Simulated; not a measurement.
**Ti: geometry relaxation (part 2 of 2)**

Continued. System: Ti (slab, 8 atoms in the cell). Method: DFT r2SCAN, scalar-relativistic, plane waves, PAW, no spin polarisation; cutoff 500 eV, 9×9×1 k-mesh, Gaussian smearing of 0.1 eV. The structure derives from an entry of the Crystallography Open Database. The input holds or restrains some coordinates. It belongs to a series of runs on one base structure; here: clean slab, lower half held.

Geometry of the input (Å; fractional positions):
```
4.5987  0.0000  0.0000
-2.2994  3.9826  0.0000
0.0000  0.0000  23.5710
Ti 0.6667  0.3333  0.3606
Ti 0.3333  0.6667  0.4004
Ti 0.0000  0.0000  0.4403
Ti 0.6667  0.3333  0.4801
Ti 0.3333  0.6667  0.5199
Ti 0.0000  0.0000  0.5597
Ti 0.6667  0.3333  0.5996
Ti 0.3333  0.6667  0.6394
```

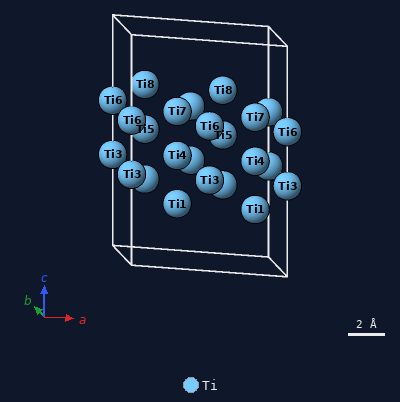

**Figure 1.** The geometry at step 4 of the log (spheres-only view of the 2 × 1 repeat of the cell, with the vacuum cut short, seen slightly off an axis; atoms are numbered from 1 in the order of the input).

```
WARN: The output density's exchange-correlation potential varies sharply where the density is thin. Do not read a vacuum level from v_tot or v_xc, or from such a field of the output density. On a cell that repeats whose density bears no net charge and no dipole along the vacuum's axis use v_es (v_loc + v_h of the components); under efield.dipole_correction with no amplitude use v_es + v_field, which holds any external_charges[].barrier, or the levels of the report's work_function block, which leave it out; under a non-zero efield.amplitude the vacuum is tilted and has no level; on a cell that repeats and bears such a dipole with no correction it is tilted too, and efield.dipole_correction with no amplitude gives each side of its ramp a level where efield: is served; in a cell that repeats whose density bears a net charge (total_charge, or a fill off its count) it is curved and has none; of a slab under crystal.periodic whose density bears no net charge use v_es, which has a level on each side, short of where the two are joined; of another it falls or rises all the way out and has none; of a slab beside external_charges read slab_vacuum_level instead, which it has where they leave it neutral. The grid or the basis barely resolves most such structure, and the values can differ between equally converged runs; as a rule a tighter scf.convergence.dr2_threshold does not remove it. Where the density itself ripples (under the LDA too) a higher basis.ecutwfc lessens it. The files hold the spikes' plane waves up to the density's cutoff. Files: v_tot_of_output_density and the like, and their columns of v_z.tsv (output.write_potential); v_xc_of_output_density and the like, and their columns of v_comp_z.tsv (output.write_potential_components). Measured: with its Gaussian average of σ = 0.25 Å subtracted twice, the exchange-correlation potential is over 0.1 eV at 2997 of the grid points where the equally averaged density (valence and model cores) is under 1e-3 e/Å³, and 0.696 eV at the most among them, at an averaged density of 9.0e-9 e/Å³. The input density's (outcome.potential() and, of a run that writes arrays, v_tot and v_xc) is over 0.1 eV, so measured, at 578 points of its own thin density, 0.524 eV at the most. See output.write_potential in the manual, Limitations
SCF converged after 2 iterations
Free energy (F): -20028.985777 eV
Harris-Foulkes:  -20028.985777 eV  (|F-HF|=1.97e-8)
Internal energy: -20028.901078 eV  (E = F + TS)
E sigma→0 (E₀):  -20028.943428 eV
Entropy (-TS):   -0.084699 eV (-10.587 meV/atom)
Fermi energy:    2.109913 eV
Dipole field:    D = 0.001375 V/Å  (p = 0.003281 e·Å, saw-weighted, corrected)
Work function:   Φ+ = 3.2815 eV   Φ− = 3.3139 eV
Levels:          The Fermi level and band energies are counted from a zero that moves with the ramp; work functions are not
--- Per-component energies (eV) ---
  E_band       = -2436.652305
  E_kinetic    = 2169.724020
  E_local      = -89758.346954  (includes V_loc(G=0)·N_el)
  E_nonlocal   = 66.484780
  E_hartree    = 43754.057026
  E_xc         = -734.343030
  E_vxc        = -1051.048241  (∫ρ·V_xc dr)
  E_paw        = -8456.361475  (= ΣΔE_a)
  E_vpaw       = -1445.227780  (= ΣTr[D̂ρ^β])
  E_aug_tail   = 0.000726  (compensation charges beyond the density's cutoff)
  E_vtau       = 73.650347  (kinetic-family band-sum trace: ∫τ·v_τ [+ j·A + Jᵃ·Aᵃ] dr)
  E_efield     = 0.000002  (sawtooth field / dipole correction)
  E_vefield    = -0.002802  (∫n·V_field dr)
  E_ewald      = 32931.911484
  E_core_change = -2.027657  (= ΣΔE_core)
  E_smearing   = -0.084699  (= −TS)
  E_closure    = -0.000000  (closes the sum)
  Σ components = -20028.985777   (vs F -20028.985777, Δ=0.00e0)
--- Forces (eV/Å), atoms counted from 1 ---
  atom   1  Ti     0.00000000    -0.00000000     0.97727662
  atom   2  Ti     0.00000000    -0.00000000     1.64579076
  atom   3  Ti    -0.00000000     0.00000000    -0.73815407
  atom   4  Ti     0.00000000     0.00000000    -1.88957654
  atom   5  Ti    -0.00000000     0.00000000     0.00244565
  atom   6  Ti     0.00000000    -0.00000000    -0.00359220
  atom   7  Ti     0.00000000     0.00000000     0.00128086
  atom   8  Ti     0.00000000    -0.00000000     0.00448935
  max |Σ_I F_I| component: 3.96e-5 eV/Å
--- Band table (eV; the first three rows and the last of 12) ---
  k-point 0: bands = ["-57.4320", "-57.4247", "-57.0156", "-56.9203", "-56.8454", "-56.8290", "-56.7223", "-56.6556", "-32.8151", "-32.7255", "-32.6303", "-32.6303", "-32.6020", "-32.6020", "-32.2897", "-32.2897", "-32.2732", "-32.2732", "-32.2453", "-32.1886", "-32.1451", "-32.1451", "-32.1256", "-32.0214", "-31.9813", "-31.9813", "-31.9154", "-31.8018", "-31.8018", "-31.7426", "-31.7426", "-31.6626", "-3.7198", "-2.3794", "-0.5705", "0.1125", "0.1125", "0.7188", "0.7188", "0.8739", "1.0645", "1.0941", "1.0941", "1.4969", "1.5443", "1.5443", "1.7520", "1.7520", "1.9333", "1.9333", "2.4510", "2.4510", "2.4602", "2.7453", "3.1632", "3.1632", "3.3191", "3.9335"]
  k-point 1: bands = ["-57.4317", "-57.4242", "-57.0137", "-56.9164", "-56.8470", "-56.8295", "-56.7253", "-56.6572", "-32.8169", "-32.7275", "-32.6337", "-32.6305", "-32.6082", "-32.6064", "-32.3043", "-32.2951", "-32.2712", "-32.2693", "-32.2501", "-32.1941", "-32.1288", "-32.1274", "-32.1056", "-32.0216", "-31.9760", "-31.9758", "-31.9195", "-31.8065", "-31.8015", "-31.7594", "-31.7419", "-31.6611", "-3.5759", "-2.2545", "-0.5049", "0.1425", "0.1849", "0.5716", "0.7699", "0.7800", "1.0624", "1.0873", "1.1310", "1.4869", "1.5499", "1.5561", "1.7322", "1.8336", "1.9322", "1.9986", "2.4536", "2.4538", "2.5808", "2.7791", "3.1165", "3.1983", "3.3942", "3.9113"]
  k-point 2: bands = ["-57.4308", "-57.4232", "-57.0087", "-56.9056", "-56.8512", "-56.8313", "-56.7333", "-56.6613", "-32.8225", "-32.7327", "-32.6424", "-32.6297", "-32.6235", "-32.6115", "-32.3280", "-32.3079", "-32.2759", "-32.2714", "-32.2502", "-32.1690", "-32.1217", "-32.0956", "-32.0640", "-32.0122", "-31.9670", "-31.9628", "-31.9297", "-31.8303", "-31.8008", "-31.7881", "-31.7405", "-31.6578", "-3.1572", "-1.8937", "-0.3322", "0.2017", "0.3135", "0.3895", "0.5698", "0.7699", "0.9497", "1.1434", "1.2452", "1.3525", "1.5900", "1.5940", "1.7475", "1.9986", "2.0671", "2.1677", "2.4701", "2.5272", "2.6496", "2.8785", "2.9898", "3.2581", "3.5360", "3.8151"]
  k-point 11: bands = ["-57.4288", "-57.4207", "-56.9957", "-56.8654", "-56.8639", "-56.8414", "-56.7593", "-56.6710", "-32.8451", "-32.7466", "-32.6600", "-32.6247", "-32.6149", "-32.6032", "-32.3283", "-32.3178", "-32.3096", "-32.3044", "-32.2876", "-32.1669", "-32.0544", "-32.0490", "-32.0475", "-31.9907", "-31.9431", "-31.9422", "-31.9247", "-31.8949", "-31.8097", "-31.7956", "-31.7310", "-31.6496", "-0.9187", "-0.7678", "-0.7244", "0.0071", "0.0592", "0.1241", "0.3504", "0.7524", "1.1585", "1.3327", "1.5237", "1.5725", "1.6830", "2.0285", "2.0837", "2.1737", "2.2740", "2.3380", "2.3880", "2.4125", "2.4520", "2.6187", "2.6728", "2.6934", "3.2373", "3.3513"]
--- Relaxed structure (7 steps of the walk, 6 accepted, 0 SCFs on fresh bases) ---
  F+E_penalty+E_count = -20028.98577722 eV   max|allowed force component| = 4.422e-3 eV/Å
  atoms:
    - { symbol: Ti, position: [0.6666666666666667, 0.33333333333333337, 0.3606129861] }
    - { symbol: Ti, position: [0.3333333333333333, 0.6666666666666667, 0.40043784720000003] }
    - { symbol: Ti, position: [0.0, 0.0, 0.4402627083000001] }
    - { symbol: Ti, position: [0.6666666666666667, 0.33333333333333337, 0.4800875694] }
    - { symbol: Ti, position: [0.3333333333333333, 0.6666666666666667, 0.5251511391277008] }
    - { symbol: Ti, position: [-3.851859888774472e-34, -4.5752304653616914e-18, 0.5736631914240345] }
    - { symbol: Ti, position: [0.6666666666666667, 0.33333333333333337, 0.5903722504766675] }
    - { symbol: Ti, position: [0.3333333333333333, 0.6666666666666667, 0.6366271850919185] }
```

Trajectory as extended XYZ (Å, eV, eV/Å), 7 frames, from step=1 to step=7:
```
8
Lattice="4.5987 0.0000 0.0000 -2.2994 3.9826 0.0000 0.0000 0.0000 23.5710" Properties=species:S:1:pos:R:3:forces:R:3 step=1 energy=-20028.62633
Ti    2.2994    1.3275    8.5000    0.0000   0.0000   0.8750
Ti    0.0000    2.6551    9.4387    0.0000   0.0000   1.1020
Ti    0.0000    0.0000   10.3774    0.0000   0.0000  -0.8739
Ti    2.2994    1.3275   11.3161    0.0000   0.0000  -0.7355
Ti    0.0000    2.6551   12.2548    0.0000   0.0000   0.7355
Ti    0.0000    0.0000   13.1936    0.0000   0.0000   0.8739
Ti    2.2994    1.3275   14.1323    0.0000   0.0000  -1.1020
Ti    0.0000    2.6551   15.0710    0.0000   0.0000  -0.8750
8
Lattice="4.5987 0.0000 0.0000 -2.2994 3.9826 0.0000 0.0000 0.0000 23.5710" Properties=species:S:1:pos:R:3:forces:R:3 step=2 energy=-20028.94007
Ti    2.2994    1.3275    8.5000    0.0000   0.0000   0.9820
Ti    0.0000    2.6551    9.4387    0.0000   0.0000   1.4064
Ti    0.0000    0.0000   10.3774    0.0000   0.0000  -0.9293
Ti    2.2994    1.3275   11.3161    0.0000   0.0000  -1.4515
Ti    0.0000    2.6551   12.3316    0.0000   0.0000  -0.0484
Ti    0.0000    0.0000   13.3168    0.0000   0.0000   0.3179
Ti    2.2994    1.3275   13.9374    0.0000   0.0000  -0.4087
Ti    0.0000    2.6551   14.9212    0.0000   0.0000   0.1328
8
Lattice="4.5987 0.0000 0.0000 -2.2994 3.9826 0.0000 0.0000 0.0000 23.5710" Properties=species:S:1:pos:R:3:forces:R:3 step=3 energy=-20028.97706
Ti    2.2994    1.3275    8.5000    0.0000   0.0000   1.0113
Ti    0.0000    2.6551    9.4387    0.0000   0.0000   1.5773
Ti    0.0000    0.0000   10.3774    0.0000   0.0000  -0.8269
Ti    2.2994    1.3275   11.3161    0.0000   0.0000  -1.7932
Ti    0.0000    2.6551   12.3871    0.0000   0.0000  -0.1999
Ti    0.0000    0.0000   13.4458    0.0000   0.0000   0.1628
Ti    2.2994    1.3275   13.8825    0.0000   0.0000   0.1161
Ti    0.0000    2.6551   14.9845    0.0000   0.0000  -0.0475
8
Lattice="4.5987 0.0000 0.0000 -2.2994 3.9826 0.0000 0.0000 0.0000 23.5710" Properties=species:S:1:pos:R:3:forces:R:3 step=4 energy=-20028.97589 accepted=F
Ti    2.2994    1.3275    8.5000    0.0000   0.0000   0.9742
Ti    0.0000    2.6551    9.4387    0.0000   0.0000   1.6210
Ti    0.0000    0.0000   10.3774    0.0000   0.0000  -0.6735
Ti    2.2994    1.3275   11.3161    0.0000   0.0000  -2.1116
Ti    0.0000    2.6551   12.3509    0.0000   0.0000   0.0995
Ti    0.0000    0.0000   13.5416    0.0000   0.0000  -0.2388
Ti    2.2994    1.3275   13.8867    0.0000   0.0000   0.0940
Ti    0.0000    2.6551   14.9658    0.0000   0.0000   0.2355
8
Lattice="4.5987 0.0000 0.0000 -2.2994 3.9826 0.0000 0.0000 0.0000 23.5710" Properties=species:S:1:pos:R:3:forces:R:3 step=5 energy=-20028.98477
Ti    2.2994    1.3275    8.5000    0.0000   0.0000   0.9853
Ti    0.0000    2.6551    9.4387    0.0000   0.0000   1.6058
Ti    0.0000    0.0000   10.3774    0.0000   0.0000  -0.7548
Ti    2.2994    1.3275   11.3161    0.0000   0.0000  -1.9079
Ti    0.0000    2.6551   12.3674    0.0000   0.0000  -0.0165
Ti    0.0000    0.0000   13.4889    0.0000   0.0000   0.0356
Ti    2.2994    1.3275   13.8987    0.0000   0.0000   0.0301
Ti    0.0000    2.6551   14.9849    0.0000   0.0000   0.0223
8
Lattice="4.5987 0.0000 0.0000 -2.2994 3.9826 0.0000 0.0000 0.0000 23.5710" Properties=species:S:1:pos:R:3:forces:R:3 step=6 energy=-20028.98543
Ti    2.2994    1.3275    8.5000    0.0000   0.0000   0.9820
Ti    0.0000    2.6551    9.4387    0.0000   0.0000   1.6637
Ti    0.0000    0.0000   10.3774    0.0000   0.0000  -0.7434
Ti    2.2994    1.3275   11.3161    0.0000   0.0000  -1.8681
Ti    0.0000    2.6551   12.3905    0.0000   0.0000  -0.0614
Ti    0.0000    0.0000   13.5323    0.0000   0.0000  -0.0145
Ti    2.2994    1.3275   13.9180    0.0000   0.0000   0.0142
Ti    0.0000    2.6551   15.0114    0.0000   0.0000   0.0274
8
Lattice="4.5987 0.0000 0.0000 -2.2994 3.9826 0.0000 0.0000 0.0000 23.5710" Properties=species:S:1:pos:R:3:forces:R:3 step=7 energy=-20028.98578
Ti    2.2994    1.3275    8.5000    0.0000   0.0000   0.9773
Ti    0.0000    2.6551    9.4387    0.0000   0.0000   1.6458
Ti    0.0000    0.0000   10.3774    0.0000   0.0000  -0.7381
Ti    2.2994    1.3275   11.3161    0.0000   0.0000  -1.8895
Ti    0.0000    2.6551   12.3783    0.0000   0.0000   0.0024
Ti    0.0000    0.0000   13.5218    0.0000   0.0000  -0.0037
Ti    2.2994    1.3275   13.9156    0.0000   0.0000   0.0012
Ti    0.0000    2.6551   15.0059    0.0000   0.0000   0.0044
```

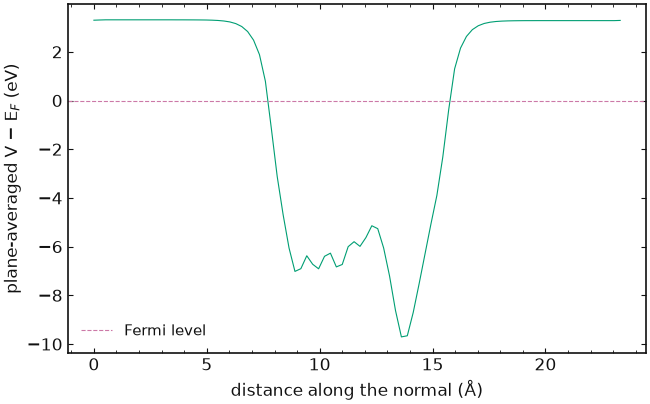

**Figure 2.** Plane average of the electrostatic potential energy of an electron across the cell, from the Fermi level. The vacuum level lies 3.28 eV above the Fermi level on the upper side and 3.31 eV on the lower.

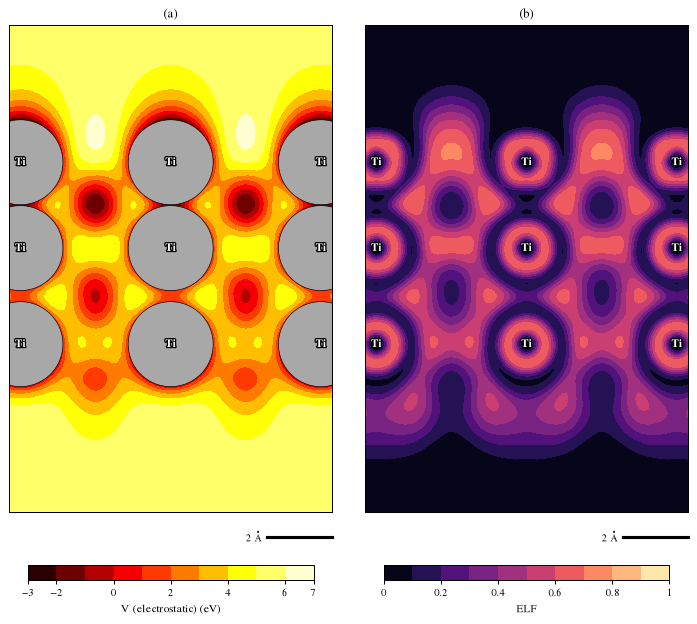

**Figure 3.** (a) electrostatic potential (local pseudopotential plus Hartree) felt by an electron; (b) ELF on the (010) plane of the calculation cell, a cut from vacuum to vacuum. Grey discs, where drawn, cover atomic cores. Atoms in the plane: Ti. Ti–Ti (2.63 Å): the ELF is about 0.10 at the midpoint (no localised pair between them). Ti–Ti (2.94 Å): the ELF is about 0.20 at the midpoint (no localised pair between them). The strong features right at Ti lie inside the PAW spheres (semicore, d or f shells) and say nothing about bonding. In a PAW calculation such maps are meaningful between the atoms, not at the nuclei.

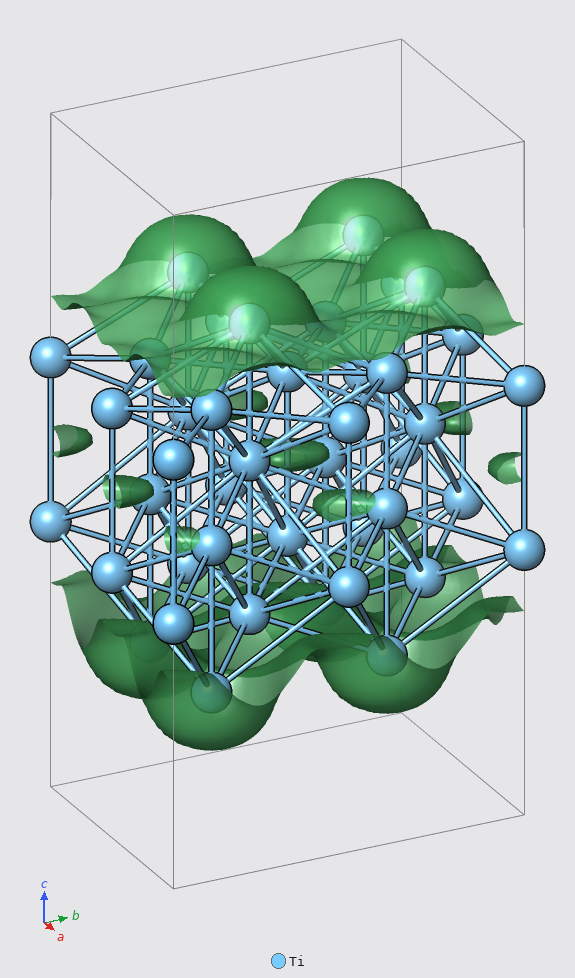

**Figure 4.** Isosurface of the valence charge density (pseudo) at 0.15 e/Å³ (green), seen slightly off an axis. Sticks mark near contacts. At this value the density is joined into sheets; it holds about 95 % of the electrons treated as valence (semicore included). On the grid the lowest density along these lines, outside the cores, is 0.26 e/Å³ (Ti–Ti, 2.60 Å), 0.2 e/Å³ (Ti–Ti, 2.68 Å), 0.19 e/Å³ (Ti–Ti, 2.82 Å) and 0.19 e/Å³ (Ti–Ti, 2.86 Å).

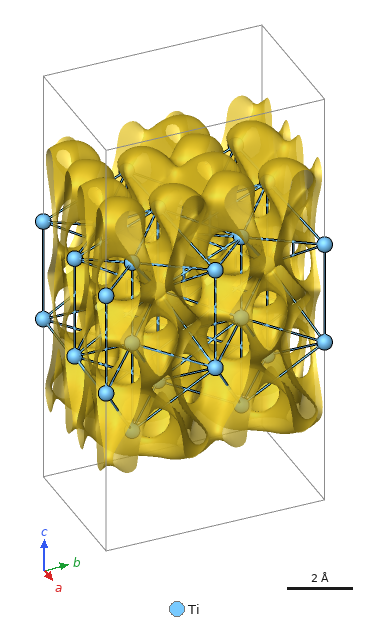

**Figure 5.** Isosurface of the electron localisation function at 0.45 (yellow), seen slightly off an axis. Core shells and regions of very low density are left out. Sticks mark near contacts. Profiles from the grid: Ti–Ti (2.60 Å): the ELF is about 0.20 at the midpoint; no shared electron pair. Ti–Ti (2.68 Å): the ELF is about 0.10 at the midpoint; no shared electron pair.

Key numbers:

```json
{"quantity": "outcome", "value": "converged under the restraints of the input"}
{"quantity": "electrons treated", "value": "96"}
{"quantity": "free energy", "value": "−20028.9858 eV"}
{"quantity": "work function, top face", "value": "3.28 eV"}
{"quantity": "work function, bottom face", "value": "3.31 eV"}
{"quantity": "Fermi energy", "value": "2.110 eV"}
{"quantity": "gap on the k-point mesh", "value": "none (metallic)"}
{"quantity": "final volume", "value": "431.70 Å³"}
{"quantity": "work function (upper face)", "value": "3.28 eV"}
{"quantity": "largest force (length of the vector) at the end, held atoms and coordinates included", "value": "1.890 eV/Å"}
{"quantity": "wall time", "value": "78 s (CPU time 4.8 min)"}
{"quantity": "peak memory", "value": "2 GiB"}
```

Notes:

The program warns: the exchange-correlation potential is rough where the density is thin.
